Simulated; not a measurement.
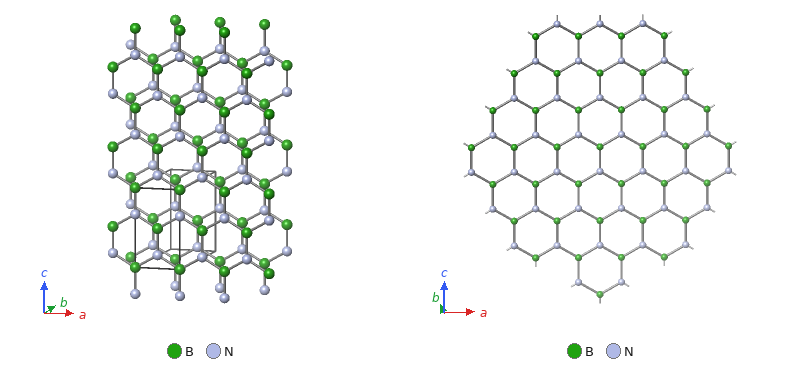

Left: the structure. Right: its underlying net. Nodes are coloured by element. One layer is drawn. Edges to nodes outside the piece are drawn as stubs.

BN (space group Fmm2, No. 42): the end point of a relaxation with the program, DFT LDA, scalar-relativistic, plane waves, PAW.

Bonds are taken as B–N below 1.6 Å; no other contact counts. Atoms with one bond or none are removed and atoms with two bonds are replaced by edges, until no such atom is left.

The result is a uninodal 3-connected, two-periodic (layers) net: B and N are 3-connected nodes. It is the hcb net, known from graphene. The layers lie parallel to (010).

```
   node  links  point symbol  coordination sequence
B and N      3            6³         3 6 9 12 15 18
```

Timing: a run of the LDA cell relaxation behind this (2 atoms in its input) took 1.8 min on one thread (processor not recorded). The program was a development build.
